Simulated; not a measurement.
**Geometry relaxation of Al3GaN4**

System: Al3GaN4 (8 atoms in the cell).
Method: DFT PBEsol, scalar-relativistic, plane waves, PAW, no spin polarisation.

The structure derives from a Materials Project entry. It belongs to a series of runs on one base structure; here: cell and atoms relaxed tightly for response. Figures and captions count atoms from 1; the log counts them from 0 in places.

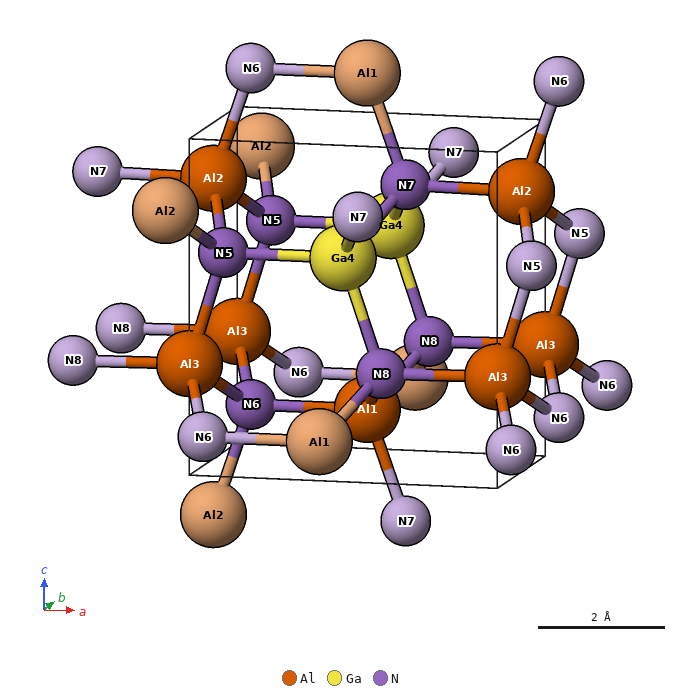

**Figure 1.** The structure as given in the input (ball-and-stick view of the cell of the calculation, seen slightly off an axis; neighbours outside the cell are drawn fainter; atoms are numbered from 1 in the order of the input). An atom can appear more than once, as a periodic image. Near neighbours in the periodic cell (some may lie outside the picture): Al has 4 N at 1.88 to 1.91 Å; Ga has 4 N at 1.93 to 1.96 Å; N has 3 Al at 1.89 to 1.91 Å and 1 Ga at 1.94 to 1.96 Å; N has 4 Al at 1.90 to 1.91 Å; N has 2 Al at 1.88 to 1.90 Å and 2 Ga at 1.93 Å.

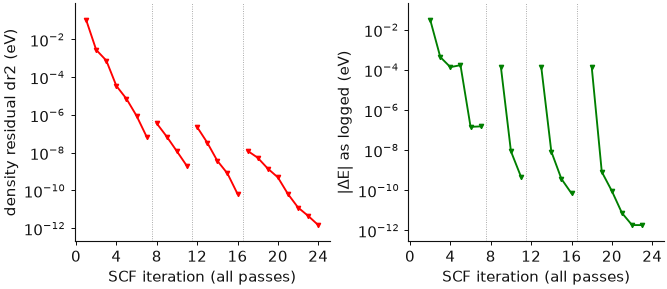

**Figure 2.** Convergence of the self-consistent field: density residual dr2 and size of the energy change against the SCF iteration. The dotted lines part the SCF passes of the relaxation: geometry steps, rejected trials and re-solves on a re-selected basis. The passes take 7, 4, 5 and 8 iterations.

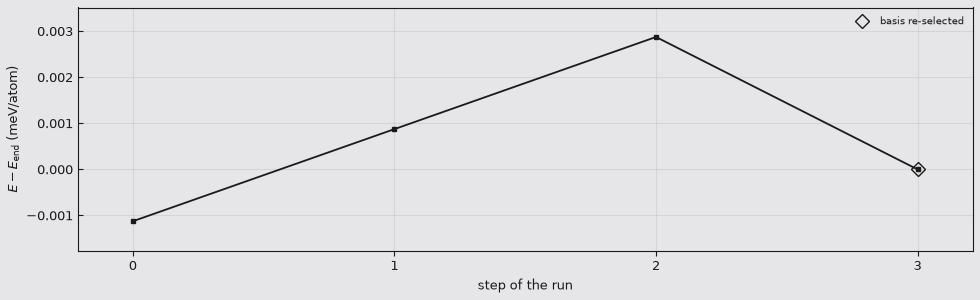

**Figure 3.** Progress of the relaxation, step by step (the first geometry is step 0 here and step 1 in the log). No atom moves by more than 0.005 Å. The cell stays as it was. The space group stays Pm (No. 6). The energy rises by next to nothing (0.0 meV per atom) in 2 geometry steps. Largest force component: 0.0042 eV/Å at the start, 0.00063 eV/Å at the end. The pressure goes from 0.02 to 0.00 GPa. A last SCF at the same geometry on a re-selected plane-wave basis shifts the energy by next to nothing (0.0 meV per atom).

These pictures come from the run below.

## The input
```yaml
crystal:
  lattice:
    - [5.0434079699, 0.0, 0.0001149883]
    - [0.0, 3.1300738951, 0.0]
    - [-0.0032362595, 0.0, 5.4179919449]
  atoms:
    - { symbol: Al, position: [0.5002300436, 0.5, 0.1673295668] }
    - { symbol: Al, position: [0.0009207036, 0.5, 0.8348055922] }
    - { symbol: Al, position: [0.0010880646, 0.0, 0.3316926352] }
    - { symbol: Ga, position: [0.4994217128, 0.0, 0.6662009011] }
    - { symbol: "N", position: [0.1111724736, 0.0, 0.66632925] }
    - { symbol: "N", position: [0.1224543246, 0.5, 0.1671578647] }
    - { symbol: "N", position: [0.6251234792, 0.5, 0.8401923545] }
    - { symbol: "N", position: [0.623188198, 0.0, 0.3262928354] }
basis:
  ecutwfc: 420
kpoints:
  mp_grid: { grid: [6, 8, 4] }
hamiltonian:
  xc: pbesol
scf:
  occupations: { method: fixed }
output:
  forces: true
  stress: true
  eigenvalues: true
relax:
  adjacent_minimum: "off"
  f_tol: 0.001
  max_steps: 60
  cell: { stress_tol: 0.01 }
```

Launch command:
```bash
dft run input.yaml --threads 4 --pin off --max-ram 12288MiB --backend cpu --events-out ev --progress --plain --runs-dir out
```

## Log
```
Engine: dft, x86_64-unknown-linux-gnu
Pseudopotentials: kind: paw
Pseudopotential: Al, paw, valence charge 3, recommended cutoff 420 eV (normal), Al.paw
Pseudopotential: Ga, paw, valence charge 13, recommended cutoff 420 eV (normal), Ga.paw
Pseudopotential: N, paw, valence charge 5, recommended cutoff 420 eV (normal), N.paw
Functional definition: PBEsol
  exchange = pbesol_x
  correlation = pbesol_c
Crystal: 8 atoms, lattice volume = 85.530 Å³
Basis set: ecut = 420 eV, 1681 PW (Γ), exchange–correlation on 72×48×80 points (8 copies of the dense FFT grid, shifted against one another)
Bands: 29, of which v1, the nominal top of the filled ones, is band 21 counted from 1 (20 counted from 0)
Symmetry: 2 space group operations
Space group: Pm (ITA 6), of the structure as read, at distance tolerance 4.4e-5 Å
k-points: 70 of 192 (time reversal used)
Non-local potential: Al, projectors of the file, l = 0: 2, l = 1: 2, l = 2: 1
Non-local potential: Ga, projectors of the file, l = 0: 2, l = 1: 2, l = 2: 3, l = 3: 1
Non-local potential: N, projectors of the file, l = 0: 2, l = 1: 2, l = 2: 1
PAW form: soft (Blöchl's): semilocal exchange-correlation on the pseudo side does not see the compensation charge
PAW frozen core: Al, regenerated for the run's functional, and the local potential with it (the file was generated under x = pbe(κ = 0.804, μ = 0.2195149727645171), c = pbe(β = 0.06672455060314922))
PAW frozen core: Ga, regenerated for the run's functional, and the local potential with it (the file was generated under x = pbe(κ = 0.804, μ = 0.2195149727645171), c = pbe(β = 0.06672455060314922))
PAW frozen core: N, regenerated for the run's functional, and the local potential with it (the file was generated under x = pbe(κ = 0.804, μ = 0.2195149727645171), c = pbe(β = 0.06672455060314922))
PAW one-centre angular grid: Al, 110 points (default); XC on 64 Gauss nodes
PAW one-centre angular grid: Ga, 590 points (default); XC on 64 Gauss nodes
PAW one-centre angular grid: N, 110 points (default); XC on 64 Gauss nodes
Initial density: superposition of atomic densities (neutral atoms: chi_scale 0, normalization atom), corrected by the library's trained network
Initial wavefunctions: pseudopotential atomic-orbital guess
Functional: x = pbesol(κ = 0.804, μ = 0.12345679012345678), c = pbesol(β = 0.046)
SCF iter   1: F=—  HF=-6840.719857 eV  |F-HF|=—  |Δ(HF+E_count)|=         —  Δρ=1.11e-2  dr2=1.10e-1  ethr=1.77e-3  ⟨swp⟩=4.5  Hψ=7966  notcnv=0  defer=382
preconditioner: auto → Resta (q_TF=auto, 2.423 Å⁻¹)  ε∞=4.2  [insulator: Δε(μ)=3.387 eV  Ē_g=14.594 eV  n_scr=20 (ndim 8)  ℏωp=26.0 eV  f_vac=0.000  ε∞_Penn≈4.2]
SCF iter   2: F=—  HF=-6840.688395 eV  |F-HF|=—  |Δ(HF+E_count)|=   3.15e-2  Δρ=1.75e-3  dr2=2.80e-3  ethr=2.62e-4  ⟨swp⟩=2.4  Hψ=3571  notcnv=0  defer=418
SCF iter   3: F=—  HF=-6840.687959 eV  |F-HF|=—  |Δ(HF+E_count)|=   4.36e-4  Δρ=9.19e-4  dr2=7.66e-4  ethr=6.66e-6  ⟨swp⟩=2.6  Hψ=2521  notcnv=0  defer=420
SCF iter   4: F=—  HF=-6840.687822 eV  |F-HF|=—  |Δ(HF+E_count)|=   1.37e-4  Δρ=2.06e-4  dr2=3.46e-5  ethr=1.82e-6  ⟨swp⟩=2.3  Hψ=2950  notcnv=0  defer=420
SCF iter   5: F=—  HF=-6840.687650 eV  |F-HF|=—  |Δ(HF+E_count)|=   1.72e-4  Δρ=9.72e-5  dr2=7.14e-6  ethr=8.24e-8  ⟨swp⟩=2.0  Hψ=3261  notcnv=0  defer=274
SCF iter   6: F=—  HF=-6840.687650 eV  |F-HF|=—  |Δ(HF+E_count)|=   1.44e-7  Δρ=2.88e-5  dr2=9.01e-7  ethr=1.70e-8  ⟨swp⟩=2.1  Hψ=3151  notcnv=0  defer=274
SCF iter   7: F=-6840.687650 eV  HF=-6840.687650 eV  |F-HF|=2.87e-8  |Δ(HF+E_count)|=   1.52e-7  Δρ=8.58e-6  dr2=6.99e-8  ethr=2.38e-10  ⟨swp⟩=9.8  Hψ=12105  notcnv=0
SCF 1 converged in 7 iterations: F = -6840.687650 eV  dr2 = 6.99e-8
  greatest PAW one-centre occupation: 0.995 electrons in one spin orbital (limit 2), on the Ga atom at site 3 (counted from 0), in its partial waves of l = 2
relax step   1: F+E_penalty+E_count = -6840.68764951 eV  Δ(F+E_penalty+E_count) = +0.000e0 eV  max|allowed force component| = 4.170e-3 eV/Å  Δτ_max = 0.0000 Å  P = +0.024 GPa  Ω = 85.530 Å³  (7 SCF iters, dr2 threshold 1.00e-7 eV, accepted)
Crystal: 8 atoms, lattice volume = 85.535 Å³
Initial density: handed on by an earlier stage of this run
Initial wavefunctions: those handed on with the density
iter 1 solved again at ethr=8.18e-10 eV; its pass at ethr=3.10e-3 eV (dr2=3.44e-7 eV) is discarded
SCF iter   1: F=—  HF=-6840.687779 eV  |F-HF|=—  |Δ(HF+E_count)|=         —  Δρ=2.24e-5  dr2=3.56e-7  ethr=8.18e-10  ⟨swp⟩=2.8  Hψ=7952  notcnv=0
preconditioner: auto → Resta (q_TF=auto, 2.423 Å⁻¹)  ε∞=4.2  [insulator: Δε(μ)=3.478 eV  Ē_g=14.623 eV  n_scr=20 (ndim 8)  ℏωp=26.0 eV  f_vac=0.000  ε∞_Penn≈4.2]
SCF iter   2: F=—  HF=-6840.687634 eV  |F-HF|=—  |Δ(HF+E_count)|=   1.45e-4  Δρ=9.84e-6  dr2=7.03e-8  ethr=8.18e-10  ⟨swp⟩=2.0  Hψ=3270  notcnv=0
SCF iter   3: F=—  HF=-6840.687634 eV  |F-HF|=—  |Δ(HF+E_count)|=   8.68e-9  Δρ=3.61e-6  dr2=1.18e-8  ethr=1.67e-10  ⟨swp⟩=2.1  Hψ=2941  notcnv=0
SCF iter   4: F=-6840.687634 eV  HF=-6840.687634 eV  |F-HF|=1.15e-9  |Δ(HF+E_count)|=  4.61e-10  Δρ=1.30e-6  dr2=1.94e-9  ethr=5.71e-12  ⟨swp⟩=6.3  Hψ=9583  notcnv=0
SCF 2 converged in 4 iterations: F = -6840.687634 eV  dr2 = 1.94e-9
relax step   2: F+E_penalty+E_count = -6840.68763382 eV  Δ(F+E_penalty+E_count) = +1.569e-5 eV  max|allowed force component| = 2.618e-3 eV/Å  Δτ_max = 0.0002 Å  P = +0.011 GPa  Ω = 85.535 Å³  energy of the carried Pulay correction = -1.712e-5 eV  (4 SCF iters, dr2 threshold 2.40e-9 eV, accepted)
Crystal: 8 atoms, lattice volume = 85.540 Å³
iter 1 solved again at ethr=4.80e-10 eV; its pass at ethr=3.10e-3 eV (dr2=2.02e-7 eV) is discarded
SCF iter   1: F=—  HF=-6840.687763 eV  |F-HF|=—  |Δ(HF+E_count)|=         —  Δρ=1.56e-5  dr2=2.29e-7  ethr=4.80e-10  ⟨swp⟩=2.3  Hψ=7725  notcnv=0
preconditioner: auto → Resta (q_TF=auto, 2.423 Å⁻¹)  ε∞=4.2  [insulator: Δε(μ)=3.477 eV  Ē_g=14.622 eV  n_scr=20 (ndim 8)  ℏωp=26.0 eV  f_vac=0.000  ε∞_Penn≈4.2]
SCF iter   2: F=—  HF=-6840.687618 eV  |F-HF|=—  |Δ(HF+E_count)|=   1.45e-4  Δρ=6.13e-6  dr2=3.44e-8  ethr=4.80e-10  ⟨swp⟩=2.0  Hψ=3270  notcnv=0
SCF iter   3: F=—  HF=-6840.687618 eV  |F-HF|=—  |Δ(HF+E_count)|=   8.44e-9  Δρ=2.36e-6  dr2=3.74e-9  ethr=8.18e-11  ⟨swp⟩=2.0  Hψ=2633  notcnv=0
SCF iter   4: F=—  HF=-6840.687618 eV  |F-HF|=—  |Δ(HF+E_count)|=  3.67e-10  Δρ=9.13e-7  dr2=8.04e-10  ethr=1.37e-12  ⟨swp⟩=6.0  Hψ=9364  notcnv=0
SCF iter   5: F=-6840.687618 eV  HF=-6840.687618 eV  |F-HF|=4.55e-12  |Δ(HF+E_count)|=  6.91e-11  Δρ=2.81e-7  dr2=6.65e-11  ethr=1.37e-12  ⟨swp⟩=4.0  Hψ=6070  notcnv=0
SCF 3 converged in 5 iterations: F = -6840.687618 eV  dr2 = 6.65e-11
relax step   3: F+E_penalty+E_count = -6840.68761799 eV  Δ(F+E_penalty+E_count) = +1.583e-5 eV  max|allowed force component| = 6.276e-4 eV/Å  Δτ_max = 0.0001 Å  P = -0.001 GPa  Ω = 85.540 Å³  energy of the carried Pulay correction = -3.346e-5 eV  (5 SCF iters, dr2 threshold 5.73e-10 eV, accepted)
Initial wavefunctions: pseudopotential atomic-orbital guess (no wavefunctions were taken with the density)
iter 1 solved again at ethr=2.96e-8 eV; its pass at ethr=3.10e-3 eV (dr2=1.24e-5 eV) is discarded
SCF iter   1: F=—  HF=-6840.687785 eV  |F-HF|=—  |Δ(HF+E_count)|=         —  Δρ=5.00e-6  dr2=1.26e-8  ethr=2.96e-8  ⟨swp⟩=3.0  Hψ=13471  notcnv=0  defer=413
preconditioner: auto → Resta (q_TF=auto, 2.423 Å⁻¹)  ε∞=4.2  [insulator: Δε(μ)=3.477 eV  Ē_g=14.629 eV  n_scr=20 (ndim 8)  ℏωp=26.0 eV  f_vac=0.000  ε∞_Penn≈4.2]
SCF iter   2: F=—  HF=-6840.687641 eV  |F-HF|=—  |Δ(HF+E_count)|=   1.44e-4  Δρ=2.88e-6  dr2=5.43e-9  ethr=3.00e-11  ⟨swp⟩=3.0  Hψ=3955  notcnv=0  defer=367
SCF iter   3: F=—  HF=-6840.687641 eV  |F-HF|=—  |Δ(HF+E_count)|=  8.20e-10  Δρ=1.60e-6  dr2=1.45e-9  ethr=1.29e-11  ⟨swp⟩=2.0  Hψ=2748  notcnv=0  defer=367
SCF iter   4: F=—  HF=-6840.687641 eV  |F-HF|=—  |Δ(HF+E_count)|=  9.09e-11  Δρ=9.74e-7  dr2=4.94e-10  ethr=3.46e-12  ⟨swp⟩=1.0  Hψ=1802  notcnv=0  defer=367
SCF iter   5: F=—  HF=-6840.687641 eV  |F-HF|=—  |Δ(HF+E_count)|=  7.28e-12  Δρ=3.47e-7  dr2=6.48e-11  ethr=1.18e-12  ⟨swp⟩=2.3  Hψ=2644  notcnv=0  defer=367
SCF iter   6: F=—  HF=-6840.687641 eV  |F-HF|=—  |Δ(HF+E_count)|=  1.82e-12  Δρ=1.52e-7  dr2=1.25e-11  ethr=1.00e-12  ⟨swp⟩=1.0  Hψ=1802  notcnv=0  defer=367
SCF iter   7: F=—  HF=-6840.687641 eV  |F-HF|=—  |Δ(HF+E_count)|=  1.82e-12  Δρ=9.01e-8  dr2=4.51e-12  ethr=1.00e-12  ⟨swp⟩=10.9  Hψ=11099  notcnv=0
SCF iter   8: F=-6840.687641 eV  HF=-6840.687641 eV  |F-HF|=9.09e-13  |Δ(HF+E_count)|=    0.00e0  Δρ=5.22e-8  dr2=1.47e-12  ethr=1.00e-12  ⟨swp⟩=4.0  Hψ=6681  notcnv=0
SCF 4 converged in 8 iterations: F = -6840.687641 eV  dr2 = 1.47e-12
relax step   4: F+E_penalty+E_count = -6840.68764083 eV  Δ(F+E_penalty+E_count) = -2.284e-5 eV  max|allowed force component| = 6.303e-4 eV/Å  Δτ_max = 0.0000 Å  P = -0.001 GPa  Ω = 85.540 Å³  stress off target by 4.03e-3 GPa  SCF on the basis re-selected at this cell (its energy is not comparable with the rows above)  (8 SCF iters)
basis re-selected at this cell: Δ(F+E_penalty+E_count) = -2.284e-5 eV, ΔP = +0.001 GPa vs the last step (what re-selecting the basis moved, of the pressure what is left beyond the Pulay correction that the steps carried, after the strain that the cell walked since its last selection, with what the two solves' SCF thresholds leave and, on support functions, any second-order correction that the steps lacked; it is no measure of the basis error at this ecutwfc). This SCF's stress stands 4.03e-3 GPa from its target on what of the cell is left free (relax.cell.stress_tol is 1.00e-2 GPa) and its largest allowed force component is 6.30e-4 eV/Å (relax.f_tol is 1.00e-3 eV/Å): within both
SCF converged after 8 iterations
Free energy (F): -6840.687641 eV
Harris-Foulkes:  -6840.687641 eV  (|F-HF|=9.09e-13)
Internal energy: -6840.687641 eV  (E = F + TS)
E sigma→0 (E₀):  -6840.687641 eV
Fermi energy:    7.670115 eV
--- Per-component energies (eV) ---
  E_band       = 22.469698
  E_kinetic    = 722.841198
  E_local      = -3167.773866  (includes V_loc(G=0)·N_el)
  E_nonlocal   = 642.547823
  E_hartree    = 1394.144790
  E_xc         = -429.725276
  E_vxc        = -456.226235  (∫ρ·V_xc dr)
  E_paw        = -3809.313223  (= ΣΔE_a)
  E_vpaw       = -507.209125  (= ΣTr[D̂ρ^β])
  E_aug_tail   = 0.000299  (compensation charges beyond the density's cutoff)
  E_ewald      = -2194.442175
  E_core_change = 1.032790  (= ΣΔE_core)
  E_smearing   = -0.000000  (= −TS)
  E_closure    = -0.000000  (closes the sum)
  Σ components = -6840.687641   (vs F -6840.687641, Δ=0.00e0)
--- Forces (eV/Å), atoms counted from 1 ---
  atom   1  Al     0.00049011     0.00000000     0.00013542
  atom   2  Al     0.00028194     0.00000000     0.00048412
  atom   3  Al     0.00033439     0.00000000     0.00024165
  atom   4  Ga    -0.00033585     0.00000000     0.00027454
  atom   5  N      0.00023804     0.00000000    -0.00033181
  atom   6  N     -0.00063224     0.00000000    -0.00032672
  atom   7  N     -0.00015286    -0.00000000    -0.00014011
  atom   8  N     -0.00023896    -0.00000000    -0.00033775
  max |Σ_I F_I| component: 1.54e-5 eV/Å
--- Stress (GPa, compression-positive) ---
        0.000750       0.000000      -0.000943
        0.000000       0.000587       0.000000
       -0.000964       0.000000      -0.003843
  P = ⅓ Tr σ = -0.0008 GPa (-0.008 kbar)
--- Band table (eV; the first three rows and the last of 70) ---
  k-point 0: bands = ["-7.6585", "-6.3165", "-6.2670", "-5.3188", "-5.2155", "-5.1266", "-5.0437", "-4.3713", "-4.0372", "1.3330", "1.9936", "3.2824", "4.1189", "5.4417", "5.7706", "6.7509", "6.7854", "6.9287", "7.5821", "7.6589", "7.6701", "11.1473", "13.0968", "13.5331", "13.6363", "15.2417", "17.5183", "17.8872", "18.1433"]
  k-point 1: bands = ["-7.4759", "-6.4983", "-6.2029", "-5.5141", "-5.2158", "-5.1288", "-5.0438", "-4.4336", "-3.9982", "1.5873", "2.5321", "3.3403", "3.8601", "5.5987", "5.8847", "6.4088", "6.5240", "6.6963", "6.9990", "7.5692", "7.5849", "12.0218", "13.4313", "13.9093", "14.3062", "15.2232", "17.0350", "17.3717", "17.7836"]
  k-point 2: bands = ["-7.0780", "-6.8977", "-6.1684", "-5.6669", "-5.2161", "-5.1332", "-5.0439", "-4.4140", "-4.0470", "2.1420", "2.4519", "3.8903", "4.2268", "4.9592", "5.3788", "5.9508", "6.0986", "7.1012", "7.1218", "7.2678", "7.4631", "13.1475", "13.4229", "14.6041", "15.0095", "15.4328", "15.7683", "16.7916", "17.5612"]
  k-point 69: bands = ["-6.4620", "-6.0002", "-5.8142", "-5.2235", "-5.1220", "-5.0792", "-4.5620", "-4.3962", "-3.8603", "1.2124", "1.9447", "2.0009", "2.1540", "6.0415", "6.0469", "6.0690", "6.0754", "6.1502", "6.2379", "6.2587", "6.4806", "12.3310", "12.7441", "12.7901", "12.8204", "15.4316", "16.5724", "16.6138", "17.1118"]
--- Relaxed structure (3 steps of the walk, 3 accepted, 1 SCFs on fresh bases) ---
  F+E_penalty+E_count = -6840.68764083 eV   max|allowed force component| = 6.303e-4 eV/Å   (the final SCF, on the basis selected at the relaxed cell)
  cell:  # Å, volume = 85.5400 Å³
    - [5.043540678639777, -4.2529585962357416e-20, 2.2277076375988477e-5]
    - [-2.6394998696253768e-20, 3.1303116401125854, 8.89343254806869e-34]
    - [-0.0033359439568669785, 2.729043088144994e-23, 5.418089707207267]
  atoms:
    - { symbol: Al, position: [0.5002746592673956, 0.4999999999999999, 0.16734990790180063] }
    - { symbol: Al, position: [0.0009213866587828864, 0.4999999999999999, 0.8348141576043634] }
    - { symbol: Al, position: [0.001094819996975996, 1.0225652908451926e-36, 0.3316728959252923] }
    - { symbol: Ga, position: [0.4993998044810764, -1.8350121144246034e-34, 0.6662033870145286] }
    - { symbol: N, position: [0.11116328308034158, 7.795938227725913e-35, 0.6663213919706609] }
    - { symbol: N, position: [0.12245118166577247, 0.4999999999999999, 0.16715339925440034] }
    - { symbol: N, position: [0.6251031584829757, 0.4999999999999999, 0.8401896239309214] }
    - { symbol: N, position: [0.6231907063666791, 7.864252357430439e-35, 0.32629623629803156] }
```

## Trajectory as extended XYZ (Å, eV, eV/Å), 4 frames, from step=1 to step=4
```
8
Lattice="5.0434 0.0000 0.0001 0.0000 3.1301 0.0000 -0.0032 0.0000 5.4180" Properties=species:S:1:pos:R:3:forces:R:3 step=1 energy=-6840.68765 pressure_GPa=0.02
Al    2.5223    1.5650    0.9066    0.0042   0.0000   0.0022
Al    0.0019    1.5650    4.5230    0.0012   0.0000   0.0030
Al    0.0044    0.0000    1.7971    0.0002   0.0000  -0.0012
Ga    2.5166    0.0000    3.6095   -0.0015   0.0000  -0.0005
N     0.5585    0.0000    3.6102    0.0008   0.0000  -0.0012
N     0.6170    1.5650    0.9057   -0.0024   0.0000  -0.0013
N     3.1500    1.5650    4.5522   -0.0017   0.0000  -0.0004
N     3.1419    0.0000    1.7679   -0.0007   0.0000  -0.0006
8
Lattice="5.0434 0.0000 0.0000 0.0000 3.1302 0.0000 -0.0033 0.0000 5.4180" Properties=species:S:1:pos:R:3:forces:R:3 step=2 energy=-6840.68763 pressure_GPa=0.01
Al    2.5225    1.5651    0.9067    0.0026   0.0000   0.0007
Al    0.0019    1.5651    4.5230    0.0008   0.0000   0.0016
Al    0.0044    0.0000    1.7970    0.0002   0.0000   0.0001
Ga    2.5165    0.0000    3.6095   -0.0007   0.0000   0.0003
N     0.5584    0.0000    3.6102    0.0010   0.0000  -0.0009
N     0.6171    1.5651    0.9057   -0.0023   0.0000  -0.0008
N     3.1499    1.5651    4.5522   -0.0008   0.0000  -0.0001
N     3.1420    0.0000    1.7679   -0.0008   0.0000  -0.0009
8
Lattice="5.0435 0.0000 0.0000 0.0000 3.1303 0.0000 -0.0033 0.0000 5.4181" Properties=species:S:1:pos:R:3:forces:R:3 step=3 energy=-6840.68762 pressure_GPa=-0.00
Al    2.5226    1.5652    0.9067    0.0005   0.0000   0.0001
Al    0.0019    1.5652    4.5231    0.0003   0.0000   0.0005
Al    0.0044    0.0000    1.7970    0.0003   0.0000   0.0002
Ga    2.5165    0.0000    3.6096   -0.0003   0.0000   0.0003
N     0.5584    0.0000    3.6102    0.0002   0.0000  -0.0003
N     0.6170    1.5652    0.9057   -0.0006   0.0000  -0.0003
N     3.1499    1.5652    4.5522   -0.0002   0.0000  -0.0001
N     3.1420    0.0000    1.7679   -0.0002   0.0000  -0.0003
8
Lattice="5.0435 0.0000 0.0000 0.0000 3.1303 0.0000 -0.0033 0.0000 5.4181" Properties=species:S:1:pos:R:3:forces:R:3 step=4 energy=-6840.68764 pressure_GPa=-0.00
Al    2.5226    1.5652    0.9067    0.0005   0.0000   0.0001
Al    0.0019    1.5652    4.5231    0.0003   0.0000   0.0005
Al    0.0044    0.0000    1.7970    0.0003   0.0000   0.0002
Ga    2.5165    0.0000    3.6096   -0.0003   0.0000   0.0003
N     0.5584    0.0000    3.6102    0.0002   0.0000  -0.0003
N     0.6170    1.5652    0.9057   -0.0006   0.0000  -0.0003
N     3.1499    1.5652    4.5522   -0.0002   0.0000  -0.0001
N     3.1420    0.0000    1.7679   -0.0002   0.0000  -0.0003
```

## Key numbers

- outcome: converged
- space group (tolerance 0.01 Å): Pm (6)
- electrons treated: 42
- free energy: −6840.6876 eV
- Fermi energy: 7.670 eV
- gap on the k-point mesh: 3.48 eV
- pressure: 0.00 GPa
- final volume: 85.54 Å³
- largest force (length of the vector) at the end: 0.001 eV/Å
- final cell: a = 5.044 Å, b = 3.130 Å, c = 5.418 Å, α = 90.00°, β = 90.04°, γ = 90.00°
- hardware: 4 threads of AMD EPYC (Zen 3), 32 GiB of memory available, shared host
- wall time: 15 s (CPU time 58 s)
- peak memory: 0.53 GiB
